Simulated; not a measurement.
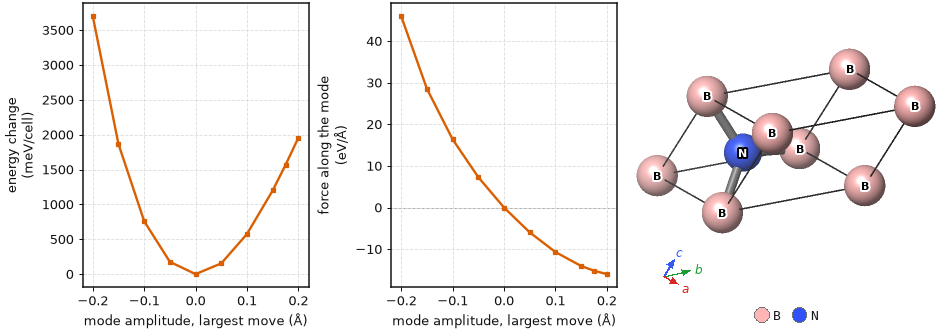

Computed with an electronic-structure code: a normal mode of the cell frozen into a crystal at growing amplitude, by plane-wave density functional theory with PAW datasets, free energies less that of the undisturbed cell; scalar-relativistic. Level: PBEsol, no spin polarisation.

| setting | value |
| --- | --- |
| wave cutoff | 420 eV |
| k mesh | 12×12×12 |
| occupations | Gaussian |
| smearing width | 0.05 eV |
| k shift | (0, 0, 0) (mesh steps) |
| start | as given |

The given structure:
```yaml
crystal:
  lattice:
    - [1.25112, 0.72234, 3.37293]
    - [-1.25112, 0.72234, 3.37293]
    - [0.00000, -1.44467, 3.37293]
  atoms:
    - { symbol: B, position: [0.99967, 0.99967, 0.99967] }
    - { symbol: N, position: [0.33276, 0.33276, 0.33276] }
```

Displacement pattern for amplitude 1 (x, y, z for each atom, in the order of the cell):
| atom | x | y | z |
| --- | --- | --- | --- |
| B1 | 0.71 | 0.71 | 0.00 |
| N2 | −0.55 | −0.55 | 0.00 |

**Figure.** Energy change and force along the mode against mode amplitude for BN, space group R3m (No. 160). The cell is drawn beside the plot.

The energy rises on both sides of the starting structure, which is therefore a minimum along this path. The energy change is 3697.8 meV/cell at mode amplitude −0.200 Å and 1956.7 meV/cell at 0.200 Å; the lowest computed point is at mode amplitude 0.000 Å (0.0 meV/cell). The force along the mode falls from 45.9 eV/Å at mode amplitude −0.200 Å to −16.0 eV/Å at 0.200 Å, and changes sign near 0.000 Å. The harmonic force constant k (E = k x²/2 near the start) is 132 eV/Å². The phonon wavenumber is 1370 cm⁻¹.

Note: reference crystal is not relaxed.

Cost: 10 of the runs behind this (PBEsol single point; inputs of 2 atoms) took 1 to 2.5 s of wall time each (median 2.4 s), on 2 threads of AMD EPYC 9R45 (Zen 5). Launch command: `dft run input.yaml --threads 2 --pin off --max-ram 5120MiB --backend cpu --events-out ev --progress --plain --runs-dir out`. The hosts were shared, and the program was a development build.
